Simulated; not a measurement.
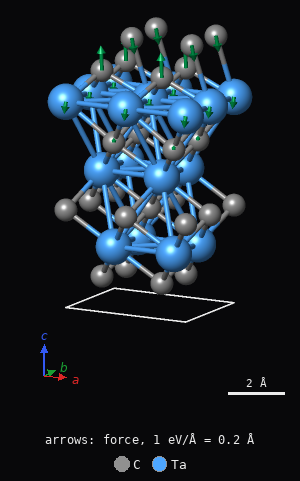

Starting geometry of a slab of composition Ta3C5 (cut from the Fm-3m phase) with the computed forces as green arrows. Style: ball-and-stick. Shown: the 2 × 2 repeat of the cell, outlined in the plane, without the vacuum, slightly off an axis.

Case: C put at a bridge C-C site. The slab is the (1 1 1) face of TaC with C on it. 3 atoms are held fixed.

These are results of an electronic-structure code, DFT PBEsol, scalar-relativistic, plane waves, PAW, not measurements. Set-up: plane-wave cutoff 420 eV; k-point mesh 9 × 9 × 1; occupations gaussian; smearing width 0.1 eV; no spin polarisation; dipole correction; atoms relaxed in a fixed cell; force threshold 0.03 eV/Å; at most 70 steps.

### What follows when this structure is relaxed?

It isn't relaxed: the largest force vector, on a C atom, is 4.61 eV/Å. The final displacements follow the starting forces only in part (cosine between the two patterns 0.74). The energy falls by 2.701 eV per cell of the calculation in 9 accepted moves (10 points after the start). Largest force component left free by the constraints: 4.6 eV/Å at the start, 0.0069 eV/Å at the end. 1 step only repeated the SCF at the same geometry. A C atom moves most: 0.84 Å at 29° to the normal (−c side). By element the largest moves are C 0.84 Å, Ta 0.12 Å. The cell stays as it was. Near-neighbour distances that change, for instance: C–Ta 3.321 → 2.668 Å, C–Ta 2.069 → 2.594 Å, C–C 2.038 → 1.573 Å, C–Ta 2.470 → 2.161 Å. Bond angles that change, for instance: Ta–C–Ta 98.7° → 74.5°, Ta–C–Ta 98.7° → 81.8°, Ta–C–Ta 85.7° → 91.4°.

Limits of the set-up: the periodic images lie only 3.1 Å apart, so the values are limited by the cell's size.

Cost: the PBEsol relaxation behind this (8 atoms in its input) took 80 s on one thread of AMD EPYC 9R45 (Zen 5), with a peak memory of 0.58 GiB. Launch command: `dft run input.yaml --threads 1 --pin off --max-ram 2560MiB --backend cpu --events-out ev --progress --plain --runs-dir out`. The host was shared with other jobs. The program was a development build.
